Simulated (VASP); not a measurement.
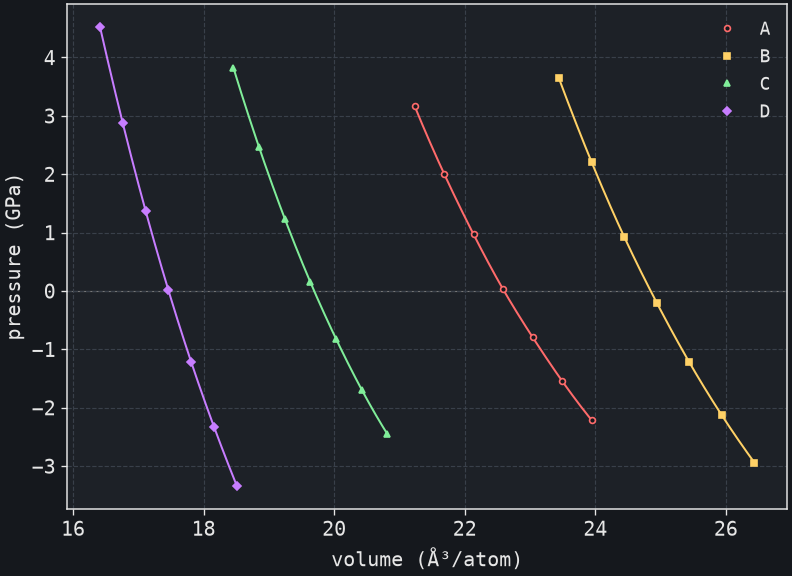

The plot gives the computed pressure against volume, with one curve for each compound, for CaAlSiH, SrGaGeH, SrGaSnH and ZnCdSeS (all in space group P3m1 (No. 156)). The labels are replaced by letters.

Computed with VASP 6.6.1: plane-wave DFT, no spin polarisation; energies at scaled volumes of the given cell, shape and fractions fixed, counted from the fit's minimum, third-order Birch-Murnaghan fit. Level: PBE.

| setting | value |
| --- | --- |
| occupations | Fermi–Dirac |
| smearing width | 0.05 eV |
| potentials | VASP PAW PBE potentials, recommended |
| wave cutoff | 520 eV |

Q: Which letter stands for which compound?

A: A: SrGaSnH; B: ZnCdSeS; C: SrGaGeH; D: CaAlSiH.

Keep in mind: shape and atomic fractions are frozen while scaling, which makes layered, chain and framework solids too stiff.

Time and hardware: 32 timed runs behind this (inputs of 4 atoms) took 41 s to 9.8 min of wall time each (median 71 s), on one MPI rank of AMD EPYC 9R45 (Zen 5) or Intel Xeon Platinum 8488C (Sapphire Rapids). The hosts were shared, so the times are rough.
